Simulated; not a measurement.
# ZrO2: Mo on a Zr site

What does Mo on a Zr site do to the electrons of ZrO2? The defect is relaxed in a supercell and its densities are compared with the perfect crystal's.

Computed with an electronic-structure code (DFT PBE, scalar-relativistic, plane waves, PAW, unless a step's input says otherwise).

## Step 1: The structure to begin with

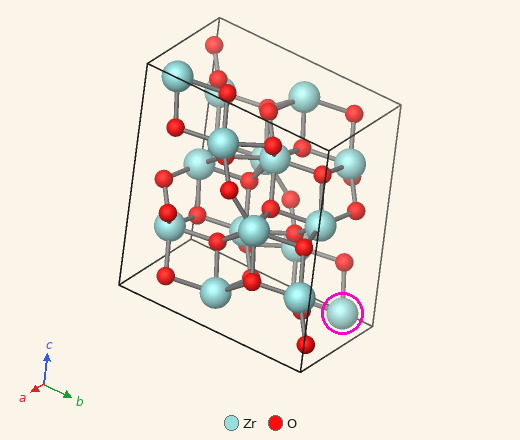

Start, viewed slightly off an axis; zirconium light teal, oxygen red. Atom 1 is ringed.

Coordinates:

```
Zr O
1.0
     4.30094   -5.20230    5.25516
    -4.30094   -5.20230   -5.25516
     5.99646    5.20230   -5.25516
Zr O
16 32
Direct
  0.11825 0.87565 0.03360
  0.11825 0.37565 0.53360
  0.61825 0.37565 0.03360
  0.61825 0.87565 0.53360
  0.59205 0.58465 0.71640
  0.59205 0.08465 0.21640
  0.09205 0.08465 0.71640
  0.09205 0.58465 0.21640
  0.38175 0.12435 0.46640
  0.38175 0.62435 0.96640
  0.88175 0.62435 0.46640
  0.88175 0.12435 0.96640
  0.90795 0.41535 0.78360
  0.90795 0.91535 0.28360
  0.40795 0.91535 0.78360
  0.40795 0.41535 0.28360
  0.34655 0.88245 0.98490
  0.34655 0.38245 0.48490
  0.84655 0.38245 0.98490
  0.84655 0.88245 0.48490
  0.14755 0.86165 0.26510
  0.14755 0.36165 0.76510
  0.64755 0.36165 0.26510
  0.64755 0.86165 0.76510
  0.15345 0.11755 0.51510
  0.15345 0.61755 0.01510
  0.65345 0.61755 0.51510
  0.65345 0.11755 0.01510
  0.35245 0.13835 0.23490
  0.35245 0.63835 0.73490
  0.85245 0.63835 0.23490
  0.85245 0.13835 0.73490
  0.86895 0.66110 0.86155
  0.86895 0.16110 0.36155
  0.36895 0.16110 0.86155
  0.36895 0.66110 0.36155
  0.54955 0.50740 0.88845
  0.54955 0.00740 0.38845
  0.04955 0.00740 0.88845
  0.04955 0.50740 0.38845
  0.63105 0.33890 0.63845
  0.63105 0.83890 0.13845
  0.13105 0.83890 0.63845
  0.13105 0.33890 0.13845
  0.95045 0.49260 0.61155
  0.95045 0.99260 0.11155
  0.45045 0.99260 0.61155
  0.45045 0.49260 0.11155
```

The runs take a perfect supercell of 48 atoms; the defect goes to fractional position (0.118, 0.876, 0.034).

## Step 2: The perfect supercell

Input file input.yaml:

```yaml
crystal:
  lattice:
    - [4.300938, -5.2023, 5.255159]
    - [-4.300938, -5.2023, -5.255159]
    - [5.996462, 5.2023, -5.255159]
  atoms:
    - { symbol: Zr, position: [0.11825, 0.87565, 0.0336] }
    - { symbol: Zr, position: [0.11825, 0.37565, 0.5336] }
    - { symbol: Zr, position: [0.61825, 0.37565, 0.0336] }
    - { symbol: Zr, position: [0.61825, 0.87565, 0.5336] }
    - { symbol: Zr, position: [0.59205, 0.58465, 0.7164] }
    - { symbol: Zr, position: [0.59205, 0.08465, 0.2164] }
    - { symbol: Zr, position: [0.09205, 0.08465, 0.7164] }
    - { symbol: Zr, position: [0.09205, 0.58465, 0.2164] }
    - { symbol: Zr, position: [0.38175, 0.12435, 0.4664] }
    - { symbol: Zr, position: [0.38175, 0.62435, 0.9664] }
    - { symbol: Zr, position: [0.88175, 0.62435, 0.4664] }
    - { symbol: Zr, position: [0.88175, 0.12435, 0.9664] }
    - { symbol: Zr, position: [0.90795, 0.41535, 0.7836] }
    - { symbol: Zr, position: [0.90795, 0.91535, 0.2836] }
    - { symbol: Zr, position: [0.40795, 0.91535, 0.7836] }
    - { symbol: Zr, position: [0.40795, 0.41535, 0.2836] }
    - { symbol: O, position: [0.34655, 0.88245, 0.9849] }
    - { symbol: O, position: [0.34655, 0.38245, 0.4849] }
    - { symbol: O, position: [0.84655, 0.38245, 0.9849] }
    - { symbol: O, position: [0.84655, 0.88245, 0.4849] }
    - { symbol: O, position: [0.14755, 0.86165, 0.2651] }
    - { symbol: O, position: [0.14755, 0.36165, 0.7651] }
    - { symbol: O, position: [0.64755, 0.36165, 0.2651] }
    - { symbol: O, position: [0.64755, 0.86165, 0.7651] }
    - { symbol: O, position: [0.15345, 0.11755, 0.5151] }
    - { symbol: O, position: [0.15345, 0.61755, 0.0151] }
    - { symbol: O, position: [0.65345, 0.61755, 0.5151] }
    - { symbol: O, position: [0.65345, 0.11755, 0.0151] }
    - { symbol: O, position: [0.35245, 0.13835, 0.2349] }
    - { symbol: O, position: [0.35245, 0.63835, 0.7349] }
    - { symbol: O, position: [0.85245, 0.63835, 0.2349] }
    - { symbol: O, position: [0.85245, 0.13835, 0.7349] }
    - { symbol: O, position: [0.86895, 0.6611, 0.86155] }
    - { symbol: O, position: [0.86895, 0.1611, 0.36155] }
    - { symbol: O, position: [0.36895, 0.1611, 0.86155] }
    - { symbol: O, position: [0.36895, 0.6611, 0.36155] }
    - { symbol: O, position: [0.54955, 0.5074, 0.88845] }
    - { symbol: O, position: [0.54955, 0.0074, 0.38845] }
    - { symbol: O, position: [0.04955, 0.0074, 0.88845] }
    - { symbol: O, position: [0.04955, 0.5074, 0.38845] }
    - { symbol: O, position: [0.63105, 0.3389, 0.63845] }
    - { symbol: O, position: [0.63105, 0.8389, 0.13845] }
    - { symbol: O, position: [0.13105, 0.8389, 0.63845] }
    - { symbol: O, position: [0.13105, 0.3389, 0.13845] }
    - { symbol: O, position: [0.95045, 0.4926, 0.61155] }
    - { symbol: O, position: [0.95045, 0.9926, 0.11155] }
    - { symbol: O, position: [0.45045, 0.9926, 0.61155] }
    - { symbol: O, position: [0.45045, 0.4926, 0.11155] }
basis:
  ecutwfc: 420
  fft_grid_basis: typed
kpoints:
  mp_grid: { grid: [2, 2, 2] }
hamiltonian:
  xc: pbe
  pseudopotentials: { kind: paw }
scf:
  occupations: { method: gaussian, width: 0.05 }
output:
  forces: true
  stress: false
  eigenvalues: true
  bader: false
  write_density: true
  volumetric_format: npy
```

On the command line:

```
> dft run input.yaml --threads 4 --pin off --max-ram 10240MiB --backend cpu --events-out ev --progress --plain --runs-dir out
```

Output, cut to the lines that bear on the results:

```text
Warning: RAYON_NUM_THREADS=4 ignored (pool sized by the plan → 4); use --threads N
[...]
Pseudopotentials: kind: paw
Pseudopotential: Zr, paw, valence charge 12, recommended cutoff 420 eV (normal), Zr.paw
Pseudopotential: O, paw, valence charge 6, recommended cutoff 420 eV (normal), O.paw
Functional definition: PBE
[...]
Crystal: 48 atoms, lattice volume = 563.039 Å³
Basis set: ecut = 420 eV, 11017 PW (Γ), exchange–correlation on 120×120×128 points (8 copies of the dense FFT grid, shifted against one another)
Bands: 240, of which v1, the nominal top of the filled ones, is band 192 counted from 1 (191 counted from 0)
Symmetry: 16 space group operations
Space group: P21/c (ITA 14), of the structure as read, at distance tolerance 8.3e-5 Å
[...]
SCF iter   7: F=-85184.302864 eV  HF=-85184.302864 eV  |F-HF|=1.13e-7  |Δ(HF+E_count)|=   5.52e-7  Δρ=4.09e-6  dr2=9.61e-8  ethr=2.60e-11  ⟨swp⟩=8.3  Hψ=5400  notcnv=0
[...]
SCF converged after 7 iterations
Free energy (F): -85184.302864 eV
[...]
E sigma→0 (E₀):  -85184.302864 eV
Fermi energy:    12.361803 eV
[...]
--- Forces (eV/Å), atoms counted from 1 ---
  atom   1  Zr     0.00208789     0.11191238     0.08308065
  atom   2  Zr     0.00208789     0.11191238     0.08308065
  atom   3  Zr     0.00208789     0.11191238     0.08308065
  atom   4  Zr     0.00208789     0.11191238     0.08308065
  atom   5  Zr    -0.00208789     0.11191238    -0.08308065
  atom   6  Zr    -0.00208789     0.11191238    -0.08308065
  atom   7  Zr    -0.00208789     0.11191238    -0.08308065
  atom   8  Zr    -0.00208789     0.11191238    -0.08308065
[...]
--- Band table (eV; the first three rows and the last of 6) ---
[...]
```

It took 28 s on 4 threads of Arm Neoverse N1, shared host; peak memory 3 GiB.

(Part 1 of 4 ends here.)
